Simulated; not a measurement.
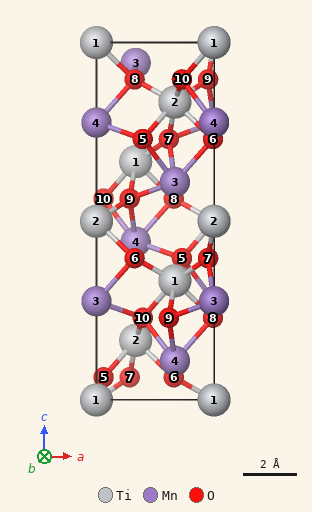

Starting structure of a crystal of TiMnO₃ (set up in R3c) (coarse preliminary run). Style: ball-and-stick. Shown: the conventional cell (3 times the calculation's cell), along the b axis. Lengths and directions refer to the drawn axes.

Method: DFT PBE+U, scalar-relativistic, plane waves, PAW.

The input:
```yaml
crystal:
  lattice:
    - [2.6025, 1.5025540756, 4.5666666667]
    - [-2.6025, 1.5025540756, 4.5666666667]
    - [0.0, -3.0051081511, 4.5666666667]
  atoms:
    - { symbol: Ti, position: [0.0, 0.0, 0.0] }
    - { symbol: Ti, position: [0.5, 0.5, 0.5] }
    - { symbol: Mn, position: [0.27616, 0.27616, 0.27616], spin: 4.58 }
    - { symbol: Mn, position: [0.77616, 0.77616, 0.77616], spin: 4.58 }
    - { symbol: O, position: [0.1235, 0.346, 0.7207] }
    - { symbol: O, position: [0.7207, 0.1235, 0.346] }
    - { symbol: O, position: [0.346, 0.7207, 0.1235] }
    - { symbol: O, position: [0.2207, 0.846, 0.6235] }
    - { symbol: O, position: [0.846, 0.6235, 0.2207] }
    - { symbol: O, position: [0.6235, 0.2207, 0.846] }
basis:
  ecutwfc: 420
kpoints:
  mp_grid: { grid: [6, 6, 6] }
hamiltonian:
  xc: pbe
  hubbard:
    sites:
      - { species: Mn, l: d, u_eff: 3.9 }
      - { species: Ti, l: d, u_eff: 4.0 }
scf:
  occupations: { method: gaussian, width: 0.1 }
output:
  forces: true
  stress: true
  eigenvalues: true
  populations: true
magnetization:
  spin_polarized: true
relax:
  adjacent_minimum: "off"
  f_tol: 0.05
  max_steps: 80
  cell: { stress_tol: 0.5 }
```

Launched with:
```bash
dft run input.yaml --threads 2 --pin off --max-ram 5120MiB --backend cpu --events-out ev --progress --plain --runs-dir out
```

Question: What does the optimiser find from here?

Answer: The largest moves relative to the cell, 0.006 Å, are those of O5, O6, O7, O8, O9 and O10. O9 goes along −b. By element the largest moves are O 0.006 Å, Ti 0.004 Å, Mn 0.004 Å. The volume changes by +4.1 %, with a = b 5.205 → 5.269 Å (+1.2 %), c 13.700 → 13.914 Å (+1.6 %). Among the contacts that change: Mn3–O5 2.280 → 2.313 Å, Ti1–O10 2.114 → 2.145 Å, Mn3–O10 2.120 → 2.145 Å, Ti1–O5 1.864 → 1.887 Å. The space group stays R3c (No. 161). Over 2 accepted moves (3 points after the start) the energy falls by 11.6 meV per atom. The largest force component goes from 0.3 to 0.012 eV/Å. Pressure: 8.38 GPa at the start and 0.44 GPa at the end. At 1 point the geometry stayed and the basis and grid were re-selected for the new cell (energy shift of 2.3 meV per atom at most each time). The run may lie on a higher electronic state than the lowest, so the end point isn't shown to be the ground-state structure.

The end point in the same view:

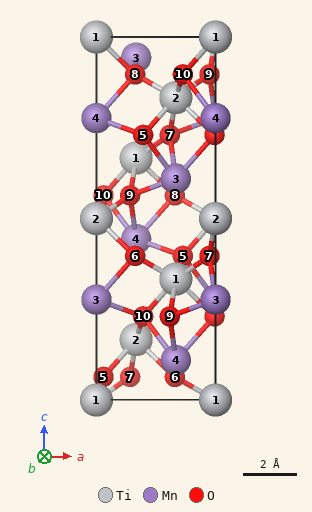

Cost: the PBE+U cell relaxation behind this (10 atoms in its input) needed 2.5 min on 2 threads of Arm Neoverse V1, with a peak memory of 0.7 GiB. The host was shared with other jobs. The program was a development build.
